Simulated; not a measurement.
Geometry relaxation, with input and output: Au (part 1 of 2)

Au (P6₃/mmc, 2 atoms in the cell), computed with DFT PBE, scalar-relativistic, plane waves, PAW, no spin polarisation.

The structure derives from a Materials Project entry. It belongs to a series of runs on one base structure; here: 6 of 6 Na taken out, relaxed. Figures and captions count atoms from 1; the log counts them from 0 in places.

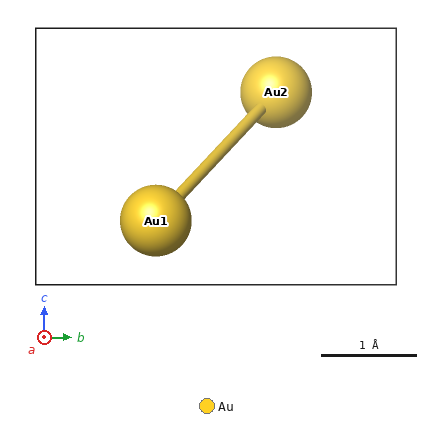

The input geometry (ball-and-stick view of the cell of the calculation, along the a axis; atoms are numbered from 1 in the order of the input). An atom can appear more than once, as a periodic image. Near neighbours in the periodic cell (some may lie outside the picture): Au has 8 Au at 2.70 to 2.87 Å.

The input:
```yaml
crystal:
  lattice:
    - [4.3863572146, 0.0, 0.0]
    - [-2.1931786073, 3.7986967779, 0.0]
    - [0.0, 0.0, 2.7011052324]
  atoms:
    - { symbol: Au, position: [0.6666666667, 0.3333333333, 0.25] }
    - { symbol: Au, position: [0.3333333333, 0.6666666667, 0.75] }
basis:
  ecutwfc: 420
kpoints:
  mp_grid: { grid: [12, 12, 14] }
hamiltonian:
  xc: pbe
scf:
  occupations: { method: gaussian, width: 0.1 }
output:
  forces: true
  stress: true
  eigenvalues: true
  write_density: true
  write_potential: true
  elf: true
  volumetric_format: npy
relax:
  adjacent_minimum: "off"
  f_tol: 0.025
  max_steps: 70
  cell: { stress_tol: 0.12 }
```

Hardware: 2 threads of Intel Xeon (Sapphire Rapids), 16 GiB of memory available, shared host.

Command:
```bash
dft run input.yaml --threads 2 --pin off --max-ram 5120MiB --backend cpu --events-out ev --progress --plain --runs-dir out
```

What the program printed:
```
Engine: dft, x86_64-unknown-linux-gnu
Pseudopotentials: kind: paw
Pseudopotential: Au, paw, valence charge 19, recommended cutoff 420 eV (normal), Au.paw
Functional definition: PBE
  parameter kappa = 0.804
  parameter beta = 0.06672455060314922
  exchange = pbe_x(kappa = kappa, mu = beta*pi^2/3)
  correlation = pbe_c(beta = beta)
Crystal: 2 atoms, lattice volume = 45.007 Å³
Basis set: ecut = 420 eV, 903 PW (Γ), exchange–correlation on 60×60×40 points (8 copies of the dense FFT grid, shifted against one another)
Bands: 23, of which v1, the nominal top of the filled ones, is band 19 counted from 1 (18 counted from 0)
Symmetry: 24 space group operations
Space group: P63/mmc (ITA 194), of the structure as read, at distance tolerance 3.6e-5 Å
k-points: 152 of 2016
Non-local potential: Au, projectors of the file, l = 0: 3, l = 1: 2, l = 2: 2, l = 3: 1
PAW form: soft (Blöchl's): semilocal exchange-correlation on the pseudo side does not see the compensation charge
PAW one-centre angular grid: Au, 590 points (default); XC on 64 Gauss nodes
Initial density: superposition of atomic densities (neutral atoms: chi_scale 0, normalization atom), corrected by the library's trained network
Initial wavefunctions: pseudopotential atomic-orbital guess
Functional: x = pbe(κ = 0.804, μ = 0.2195149727645171), c = pbe(β = 0.06672455060314922)
SCF iter   1: F=—  HF=-26298.248839 eV  |F-HF|=—  |Δ(HF+E_count)|=         —  Δρ=1.62e-3  dr2=4.11e-4  ethr=1.77e-3  ⟨swp⟩=5.5  Hψ=13451  notcnv=0
preconditioner: auto → LDOS  [metal: Δε(μ)=0.065 eV  Ē_g=9.601 eV  σ=0.100 eV  W_gap=0.32  n_scr=8 (ndim 8)  ℏωp=26.0 eV  f_vac=0.119  D(μ)=0.83/eV (n_scr^D=6)  β→1.0]
SCF iter   2: F=—  HF=-26298.250807 eV  |F-HF|=—  |Δ(HF+E_count)|=   1.97e-3  Δρ=6.07e-4  dr2=1.51e-4  ethr=1.08e-6  ⟨swp⟩=3.1  Hψ=8808  notcnv=0
SCF iter   3: F=—  HF=-26298.250780 eV  |F-HF|=—  |Δ(HF+E_count)|=   2.66e-5  Δρ=2.70e-4  dr2=2.91e-5  ethr=3.98e-7  ⟨swp⟩=2.0  Hψ=5913  notcnv=0
SCF iter   4: F=—  HF=-26298.250777 eV  |F-HF|=—  |Δ(HF+E_count)|=   3.84e-6  Δρ=6.89e-5  dr2=1.81e-6  ethr=7.66e-8  ⟨swp⟩=2.0  Hψ=5016  notcnv=0
iter 5 did not close the SCF: its close was put off for the readings that it lacked (scf_convergence_deferred on its scf_iter line)
SCF iter   5: F=-26298.250777 eV  HF=-26298.250777 eV  |F-HF|=4.97e-9  |Δ(HF+E_count)|=   3.11e-7  Δρ=1.13e-5  dr2=4.66e-8  ethr=4.77e-9  ⟨swp⟩=2.0  Hψ=5136  notcnv=0
SCF iter   6: F=-26298.250777 eV  HF=-26298.250777 eV  |F-HF|=2.51e-10  |Δ(HF+E_count)|=   2.47e-8  Δρ=1.25e-6  dr2=3.74e-10  ethr=1.23e-10  ⟨swp⟩=6.7  Hψ=22006  notcnv=0
SCF 1 converged in 6 iterations: F = -26298.250777 eV  dr2 = 3.74e-10
  greatest PAW one-centre occupation: 1.000 electrons in one spin orbital (limit 2), on the Au atom at site 1 (counted from 0), in its partial waves of l = 0
relax step   1: F+E_penalty+E_count = -26298.25077688 eV  Δ(F+E_penalty+E_count) = +0.000e0 eV  max|allowed force component| = 7.864e-17 eV/Å  Δτ_max = 0.0000 Å  P = +1.087 GPa  Ω = 45.007 Å³  (6 SCF iters, dr2 threshold 1.00e-7 eV, accepted)
Crystal: 2 atoms, lattice volume = 45.142 Å³
Basis set: ecut = 420 eV, 915 PW (Γ), exchange–correlation on 60×60×40 points (8 copies of the dense FFT grid, shifted against one another)
Initial density: handed on by an earlier stage of this run
Initial wavefunctions: those handed on with the density
iter 1 solved again at ethr=9.85e-6 eV; its pass at ethr=3.10e-3 eV (dr2=3.74e-3 eV) is discarded
SCF iter   1: F=—  HF=-26298.282255 eV  |F-HF|=—  |Δ(HF+E_count)|=         —  Δρ=4.10e-3  dr2=3.00e-3  ethr=9.85e-6  ⟨swp⟩=2.0  Hψ=19659  notcnv=0
preconditioner: auto → LDOS  [metal: Δε(μ)=0.074 eV  Ē_g=9.536 eV  σ=0.100 eV  W_gap=0.40  n_scr=8 (ndim 8)  ℏωp=25.9 eV  f_vac=0.113  D(μ)=0.76/eV (n_scr^D=6)  β→1.0]
SCF iter   2: F=—  HF=-26298.281574 eV  |F-HF|=—  |Δ(HF+E_count)|=   6.81e-4  Δρ=1.19e-3  dr2=5.17e-4  ethr=7.91e-6  ⟨swp⟩=2.0  Hψ=6008  notcnv=0
SCF iter   3: F=—  HF=-26298.281380 eV  |F-HF|=—  |Δ(HF+E_count)|=   1.94e-4  Δρ=2.96e-4  dr2=3.27e-5  ethr=1.36e-6  ⟨swp⟩=2.7  Hψ=6068  notcnv=0
SCF iter   4: F=—  HF=-26298.281374 eV  |F-HF|=—  |Δ(HF+E_count)|=   5.33e-6  Δρ=7.60e-5  dr2=2.02e-6  ethr=8.60e-8  ⟨swp⟩=2.3  Hψ=5946  notcnv=0
SCF iter   5: F=-26298.281374 eV  HF=-26298.281374 eV  |F-HF|=4.10e-8  |Δ(HF+E_count)|=   3.26e-7  Δρ=1.59e-5  dr2=1.07e-7  ethr=5.26e-10  ⟨swp⟩=9.6  Hψ=24649  notcnv=0
SCF 2 converged in 5 iterations: F = -26298.281374 eV  dr2 = 1.07e-7
relax step   2: F+E_penalty+E_count = -26298.28137411 eV  Δ(F+E_penalty+E_count) = -3.060e-2 eV  max|allowed force component| = 5.782e-17 eV/Å  Δτ_max = 0.0000 Å  P = -1.003 GPa  Ω = 45.142 Å³  energy of the carried Pulay correction = -1.413e-4 eV  (5 SCF iters, dr2 threshold 2.00e-7 eV, accepted)
Crystal: 2 atoms, lattice volume = 43.958 Å³
Basis set: ecut = 420 eV, 855 PW (Γ), exchange–correlation on 60×60×40 points (8 copies of the dense FFT grid, shifted against one another)
iter 1 solved again at ethr=4.26e-6 eV; its pass at ethr=3.10e-3 eV (dr2=1.62e-3 eV) is discarded
SCF iter   1: F=—  HF=-26298.286404 eV  |F-HF|=—  |Δ(HF+E_count)|=         —  Δρ=2.10e-3  dr2=1.65e-3  ethr=4.26e-6  ⟨swp⟩=1.0  Hψ=20391  notcnv=0
preconditioner: auto → none  [metal: Δε(μ)=0.018 eV  Ē_g=9.667 eV  σ=0.100 eV  W_gap=0.10  n_scr=8 (ndim 8)  ℏωp=26.3 eV  f_vac=0.103  D(μ)=0.65/eV (n_scr^D=0)]
SCF iter   2: F=—  HF=-26298.286026 eV  |F-HF|=—  |Δ(HF+E_count)|=   3.78e-4  Δρ=1.03e-3  dr2=1.98e-4  ethr=4.26e-6  ⟨swp⟩=2.0  Hψ=5136  notcnv=0
SCF iter   3: F=—  HF=-26298.285989 eV  |F-HF|=—  |Δ(HF+E_count)|=   3.74e-5  Δρ=4.36e-4  dr2=3.13e-5  ethr=5.21e-7  ⟨swp⟩=2.3  Hψ=5557  notcnv=0
SCF iter   4: F=—  HF=-26298.285989 eV  |F-HF|=—  |Δ(HF+E_count)|=   1.13e-7  Δρ=1.51e-4  dr2=3.48e-6  ethr=8.23e-8  ⟨swp⟩=1.0  Hψ=3496  notcnv=0
SCF iter   5: F=-26298.285989 eV  HF=-26298.285989 eV  |F-HF|=1.80e-8  |Δ(HF+E_count)|=   2.56e-7  Δρ=2.45e-5  dr2=8.44e-8  ethr=5.26e-10  ⟨swp⟩=6.4  Hψ=23997  notcnv=0
SCF 3 converged in 5 iterations: F = -26298.285989 eV  dr2 = 8.44e-8
relax step   3: F+E_penalty+E_count = -26298.28598914 eV  Δ(F+E_penalty+E_count) = -4.615e-3 eV  max|allowed force component| = 1.619e-17 eV/Å  Δτ_max = 0.0000 Å  P = +0.726 GPa  Ω = 43.958 Å³  energy of the carried Pulay correction = +1.541e-4 eV  (5 SCF iters, dr2 threshold 2.00e-7 eV, accepted)
Crystal: 2 atoms, lattice volume = 44.352 Å³
Basis set: ecut = 420 eV, 879 PW (Γ), exchange–correlation on 60×60×40 points (8 copies of the dense FFT grid, shifted against one another)
iter 1 solved again at ethr=4.48e-7 eV; its pass at ethr=3.10e-3 eV (dr2=1.70e-4 eV) is discarded
SCF iter   1: F=—  HF=-26298.286764 eV  |F-HF|=—  |Δ(HF+E_count)|=         —  Δρ=5.69e-4  dr2=1.62e-4  ethr=4.48e-7  ⟨swp⟩=2.4  Hψ=19937  notcnv=0
preconditioner: auto → none  [metal: Δε(μ)=0.025 eV  Ē_g=9.625 eV  σ=0.100 eV  W_gap=0.14  n_scr=8 (ndim 8)  ℏωp=26.2 eV  f_vac=0.105  D(μ)=0.67/eV (n_scr^D=0)]
SCF iter   2: F=—  HF=-26298.286731 eV  |F-HF|=—  |Δ(HF+E_count)|=   3.32e-5  Δρ=2.83e-4  dr2=1.81e-5  ethr=4.26e-7  ⟨swp⟩=2.0  Hψ=5141  notcnv=0
SCF iter   3: F=—  HF=-26298.286726 eV  |F-HF|=—  |Δ(HF+E_count)|=   5.04e-6  Δρ=1.09e-4  dr2=2.30e-6  ethr=4.76e-8  ⟨swp⟩=2.5  Hψ=5779  notcnv=0
SCF iter   4: F=-26298.286726 eV  HF=-26298.286726 eV  |F-HF|=1.61e-8  |Δ(HF+E_count)|=   1.28e-7  Δρ=1.96e-5  dr2=5.62e-8  ethr=5.26e-10  ⟨swp⟩=6.4  Hψ=23561  notcnv=0
SCF 4 converged in 4 iterations: F = -26298.286726 eV  dr2 = 5.62e-8
relax step   4: F+E_penalty+E_count = -26298.28672566 eV  Δ(F+E_penalty+E_count) = -7.365e-4 eV  max|allowed force component| = 5.551e-17 eV/Å  Δτ_max = 0.0000 Å  P = -0.007 GPa  Ω = 44.352 Å³  energy of the carried Pulay correction = +4.687e-5 eV  (4 SCF iters, dr2 threshold 2.00e-7 eV, accepted)
Initial wavefunctions: pseudopotential atomic-orbital guess (no wavefunctions were taken with the density)
iter 1 solved again at ethr=1.09e-8 eV; its pass at ethr=3.10e-3 eV (dr2=4.15e-6 eV) is discarded
SCF iter   1: F=—  HF=-26298.286251 eV  |F-HF|=—  |Δ(HF+E_count)|=         —  Δρ=4.30e-4  dr2=2.55e-6  ethr=1.09e-8  ⟨swp⟩=4.4  Hψ=25210  notcnv=0
preconditioner: auto → none  [metal: Δε(μ)=0.025 eV  Ē_g=9.621 eV  σ=0.100 eV  W_gap=0.14  n_scr=8 (ndim 8)  ℏωp=26.2 eV  f_vac=0.105  D(μ)=0.67/eV (n_scr^D=0)]
SCF iter   2: F=—  HF=-26298.286485 eV  |F-HF|=—  |Δ(HF+E_count)|=   2.34e-4  Δρ=2.14e-4  dr2=5.94e-7  ethr=6.72e-9  ⟨swp⟩=1.1  Hψ=3512  notcnv=0
SCF iter   3: F=—  HF=-26298.286568 eV  |F-HF|=—  |Δ(HF+E_count)|=   8.33e-5  Δρ=1.91e-5  dr2=9.70e-8  ethr=1.56e-9  ⟨swp⟩=2.0  Hψ=5061  notcnv=0
SCF iter   4: F=—  HF=-26298.286568 eV  |F-HF|=—  |Δ(HF+E_count)|=   2.56e-7  Δρ=5.44e-6  dr2=2.30e-9  ethr=2.55e-10  ⟨swp⟩=2.0  Hψ=5121  notcnv=0
SCF iter   5: F=-26298.286569 eV  HF=-26298.286569 eV  |F-HF|=4.26e-10  |Δ(HF+E_count)|=   3.38e-8  Δρ=7.08e-7  dr2=4.95e-11  ethr=1.00e-12  ⟨swp⟩=5.0  Hψ=19409  notcnv=0
SCF 5 converged in 5 iterations: F = -26298.286569 eV  dr2 = 4.95e-11
relax step   5: F+E_penalty+E_count = -26298.28656853 eV  Δ(F+E_penalty+E_count) = +1.571e-4 eV  max|allowed force component| = 5.320e-17 eV/Å  Δτ_max = 0.0000 Å  P = -0.011 GPa  Ω = 44.352 Å³  stress off target by 3.81e-2 GPa  SCF on the basis re-selected at this cell (its energy is not comparable with the rows above)  (5 SCF iters)
```

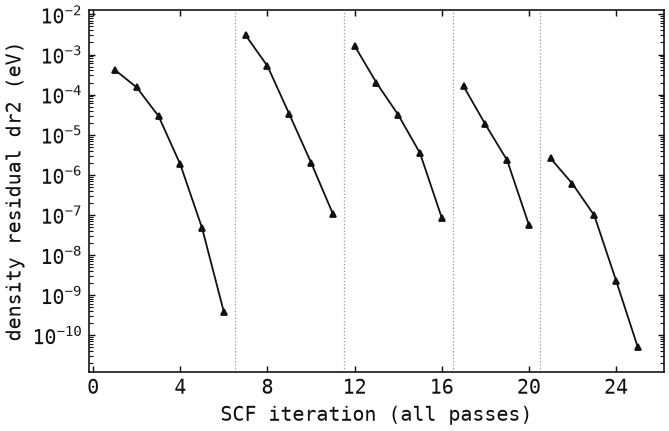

Convergence of the self-consistent field: density residual dr2 against the SCF iteration. The dotted lines part the SCF passes of the relaxation: geometry steps, rejected trials and re-solves on a re-selected basis. The 5 passes take 4 to 6 iterations each, 25 in all.

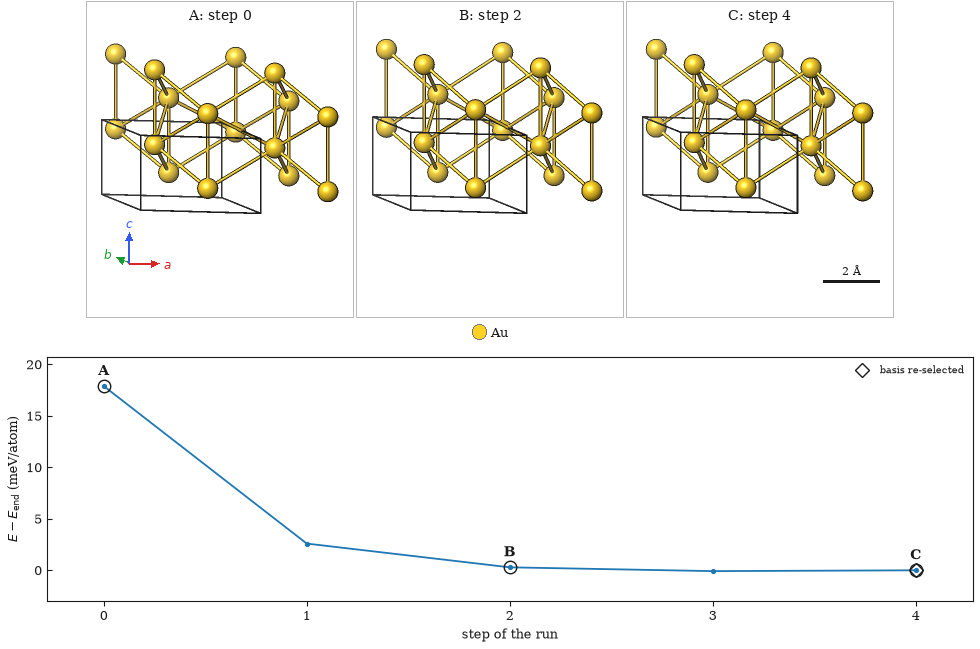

Frames of the relaxation (ball-and-stick view of the cell of the calculation, repeated 2 × 2 × 2, seen slightly off an axis) above the curves, on which the letters mark them (the first geometry is step 0 here and step 1 in the log).

The PBE cell relaxation behind this (2 atoms in its input) took 14 s (wall time) on 2 threads of Intel Xeon Platinum 8488C (Sapphire Rapids). The machine was shared, and the program was a development build.
